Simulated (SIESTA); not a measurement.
**Energy of Bi along an even scaling of the cell**

System: Bi (2 atoms in the cell).
Method: Kohn-Sham DFT of a periodic cell, PBEsol, PseudoDojo 0.4 standard, converted to PSML, no spin polarisation (SIESTA 5.4.2).

The 7 runs differ only in the geometry, by an even scaling of the cell at fixed fractional positions. The structure derives from a Materials Project entry.

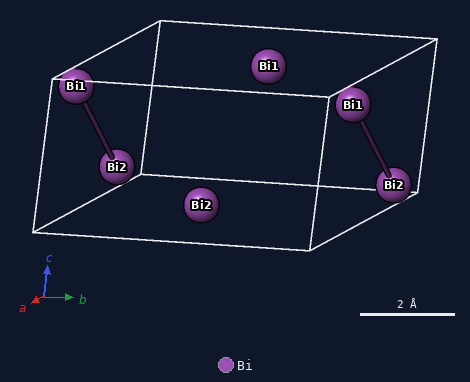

Figure 1. The structure of run 4 (ball-and-stick view of the cell 2 times as large as that of the calculation, set on its symmetry axes, seen slightly off an axis; atoms are numbered from 1 in the order of the input). An atom can appear more than once, as a periodic image.

## Input of run 4
```
SystemName                      Bi
SystemLabel                     Bi
NumberOfSpecies                 1
NumberOfAtoms                   2
%block ChemicalSpeciesLabel
  1  83 Bi
%endblock ChemicalSpeciesLabel

LatticeConstant                 1.0 Ang
%block LatticeVectors
     3.4885980000    -3.1325780000     0.0000000000
     3.4885980000     3.1325780000     0.0000000000
    -1.2602350000     0.0000000000     3.1135500000
%endblock LatticeVectors
AtomicCoordinatesFormat         Fractional
%block AtomicCoordinatesAndAtomicSpecies
     0.7530610000     0.7530610000     0.8573820000  1  Bi
     0.2469390000     0.2469390000     0.1426180000  1  Bi
%endblock AtomicCoordinatesAndAtomicSpecies

%block kgrid.MonkhorstPack
    6   0   0  0.0
    0   6   0  0.0
    0   0   9  0.0
%endblock kgrid.MonkhorstPack
XC.Functional                   GGA
XC.Authors                      PBEsol
PAO.BasisSize                   DZP
PAO.EnergyShift                 0.003 Ry
Mesh.Cutoff                     500 Ry
OccupationFunction              FD
ElectronicTemperature           0.05 eV
MaxSCFIterations                120
SCF.MustConverge                false
SCF.Mixer.Method                Pulay
SCF.Mixer.Weight                0.25
SCF.Mixer.History               8
SCF.DM.Tolerance                5.0e-05
SCF.H.Tolerance                 1.0e-03 eV
WriteForces                     true
Charge.Mulliken                 end
%block PAO.Basis
  Bi 4
  n=6 0 2
    5.772 0.000
  n=6 1 2
    8.065 0.000
  n=5 2 2
    3.889 0.000
  n=6 2 1
    8.065
%endblock PAO.Basis
```

Command:
```bash
siesta Bi.fdf > Bi.out 2>&1
```

Lattice vectors (Å) and fractional positions of run 4:
```
   3.488598   -3.132578    0.000000
   3.488598    3.132578    0.000000
  -1.260235    0.000000    3.113550
Bi  0.753061  0.753061  0.857382
Bi  0.246939  0.246939  0.142618
```

Run 6 differs from it as follows:
```diff
-     3.4885980000    -3.1325780000     0.0000000000
-     3.4885980000     3.1325780000     0.0000000000
-    -1.2602350000     0.0000000000     3.1135500000
+     3.5345058698    -3.1738008589     0.0000000000
+     3.5345058698     3.1738008589     0.0000000000
+    -1.2768189413     0.0000000000     3.1545224618
```

## Results, with one run withheld

| run | volume per atom (Å³) | free energy per atom, from the lowest run given (meV) | pressure (GPa) |
| --- | --- | --- | --- |
| 1 | 31.984 | 3.51 | 1.46 |
| 2 | 32.665 | 0.00 | 0.22 |
| 3 | 33.345 | 1.62 | −0.91 |
| 4 | 34.026 | 7.63 | −1.89 |
| 5 | 34.706 | 17.57 | −2.77 |
| 6 | 35.387 | ? | ? |
| 7 | 36.067 | 47.81 | −4.26 |

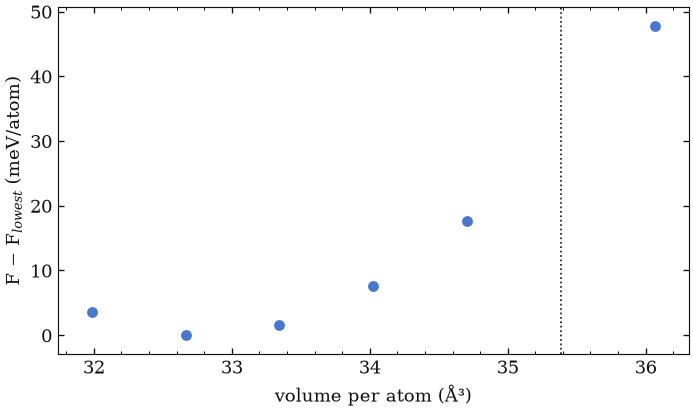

Figure 2. Free energy per atom of the runs given; the dotted line marks run 6.

Estimate the energy of run 6 from the others.

A cubic polynomial in V^(−2/3) (the Birch–Murnaghan form), fitted to the 6 runs given, misses them by at most 0.04 meV per atom. With x = V^(−2/3) − 0.09574 Å⁻², it reads F = 4.7294 − 5031.2 x + 1.3208e+06 x² + 4.0451e+06 x³ (meV per atom). At run 6 it gives 31.14 meV per atom, and the run itself gives 31.12. The slope of the fit gives a pressure −dF/dV of −3.57 GPa there, and the run prints −3.57 GPa. The fit has its minimum at 32.782 Å³ per atom, where V d²F/dV² gives 55.6 GPa. Cell shape and fractional positions are held, so this is the stiffness under even scaling; the relaxed bulk modulus wasn't computed.

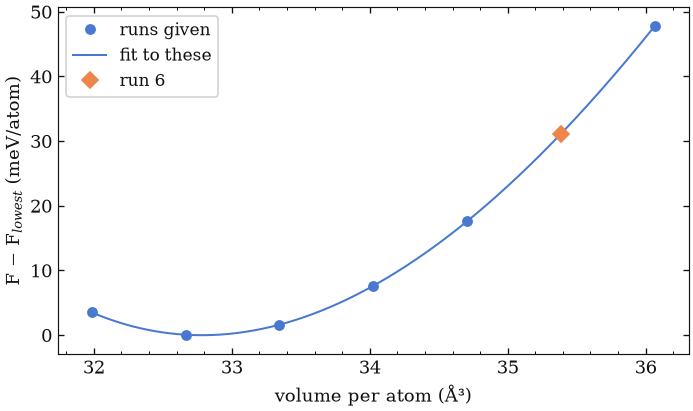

Figure 3. The fit and the withheld run.

## Some lines of the output (run 6)
```
[...]
outcell: Cell volume (Ang**3)        :     70.7737
stepf: Fermi-Dirac step function
siesta: Etot    =     -4457.910484
siesta: FreeEng =     -4457.919152
        iscf     Eharris(eV)        E_KS(eV)     FreeEng(eV)     dDmax    Ef(eV) dHmax(eV)
siesta: E_KS(eV) =            -4457.9806
siesta: E_KS - E_eggbox =     -4457.9806
siesta: Etot    =     -4457.980640
siesta: FreeEng =     -4457.989167
siesta:         Fermi =      -4.137891
siesta: Cell volume =         70.773716 Ang**3
    Orbital volume contribution        =           2.388042 eV
```

Notes: Points of doubt noted for this run: mulliken charges of long orbitals. Spin–orbit coupling is left out, which matters for Bi. With a small basis of atomic orbitals these values can differ much from converged plane-wave results.

Time and hardware: 7 timed runs behind this (PBEsol single point; inputs of 2 atoms) needed 26 to 29 s of wall time each (median 27 s), on one thread of Arm Neoverse V1. Launch command of the longest: `siesta < Bi.fdf > Bi.out 2>&1`. The hosts were shared with other jobs.
